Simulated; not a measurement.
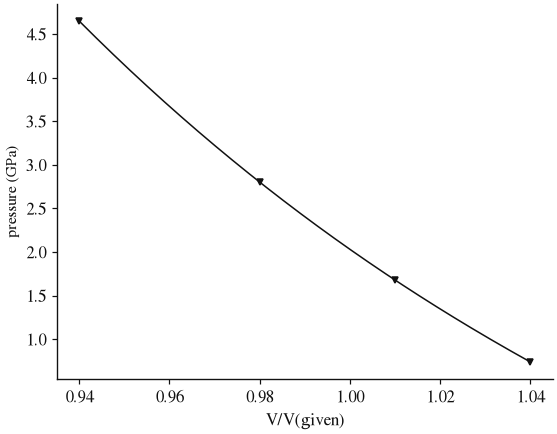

Computed with an electronic-structure code: periodic Kohn-Sham DFT of a crystal at fixed atoms, scaled to the stated factor times the given cell; pressure positive in compression. Level: PBE.

```
       setting             value
        method  all-electron PAW
    relativity            scalar
        k mesh             8×8×4
   occupations       Fermi–Dirac
smearing width           0.01 eV
       nucleus          Gaussian
```

Cell as given: a = 4.580 Å, b = 4.580 Å, c = 7.510 Å, α = 90.00°, β = 90.00°, γ = 120.00°; 4 atoms.

**Figure.** Pressure against V/V(given) for AgI, space group P6_3mc (No. 186).

V(given) is 34.11 Å³/atom.

The pressure falls from 4.648 GPa at V/V(given) 0.94 to 0.738 GPa at 1.04.

Note: field gradient without spin-orbit coupling on heavy atoms; no spin-orbit coupling on heavy atoms; the volumes run don't bracket the minimum of the energy, so any equilibrium value is extrapolated; the atomic fractions, and in a volume scan the shape, are frozen while scaling, which makes layered, chain and framework solids too stiff.

Run times: 4 timed runs behind this (inputs of 4 atoms) needed 23 to 24 s of wall time each, on one thread of Arm Neoverse V1. Launch command: `dft run input.yaml --threads 1 --pin off --max-ram 4096MiB --backend cpu --events-out ev --progress --plain --runs-dir out`. The hosts were shared with other jobs. The program was a development build.
